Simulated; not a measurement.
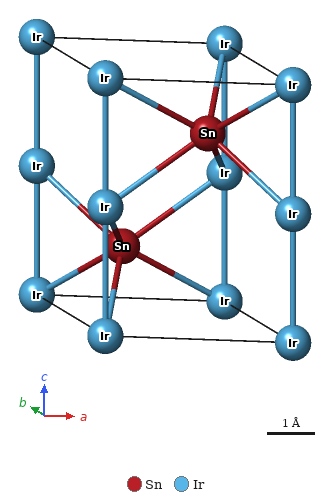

Lattice vibrations of a crystal of SnIr, space group P6₃/mmc (No. 194), at the zone centre. The picture is a ball-and-stick view of the cell of the calculation, seen slightly off an axis.

Theory: DFT PBE, scalar-relativistic, plane waves, PAW. Settings: plane-wave cutoff 420 eV; k-point mesh 12 × 12 × 8; occupations fermi dirac; smearing width 0.15 eV; no spin polarisation.

The frequencies depend somewhat on the k-mesh and the smearing.

**List the optical modes.**

The calculation's cell holds 4 atoms, so there are 9 optical modes, in 6 levels. The optical modes span E₂u + A₂u + B₂u + E₂g + B₁g + E₁u. No level is unstable.

```csv
level,symmetry,frequency (cm⁻¹),activity
1,E₂u,95,silent
2,A₂u,130,infrared-active
3,B₂u,146,silent
4,E₂g,152,Raman-active
5,B₁g,162,silent
6,E₁u,164,infrared-active
```

In this calculation the crystal has no gap, so free carriers would screen its infrared response.

The displacement patterns (one member of each degenerate set):

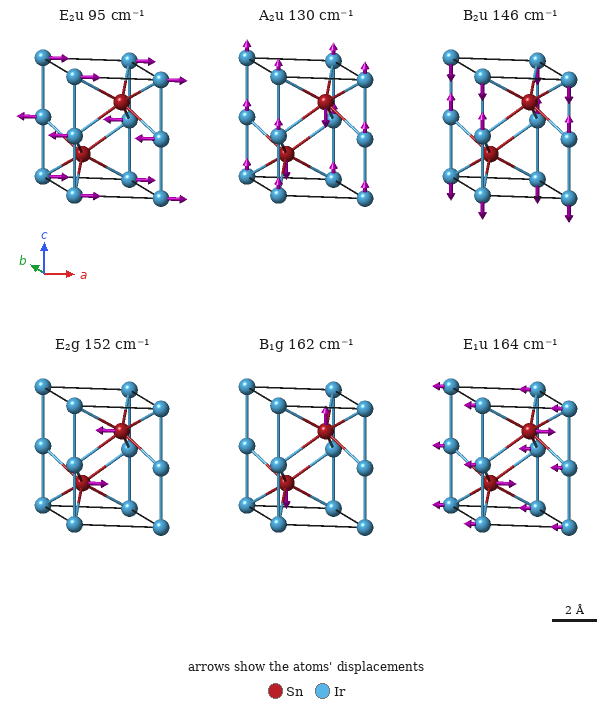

Cost: the PBE phonon run behind this took 26 min (wall time) on one thread of Arm Neoverse V2, with a peak memory of 1.8 GiB. Launch command: `dft run input.yaml --threads 1 --pin off --max-ram 2560MiB --backend cpu --events-out ev --progress --plain --runs-dir out`. The host was shared, and the program was a development build.
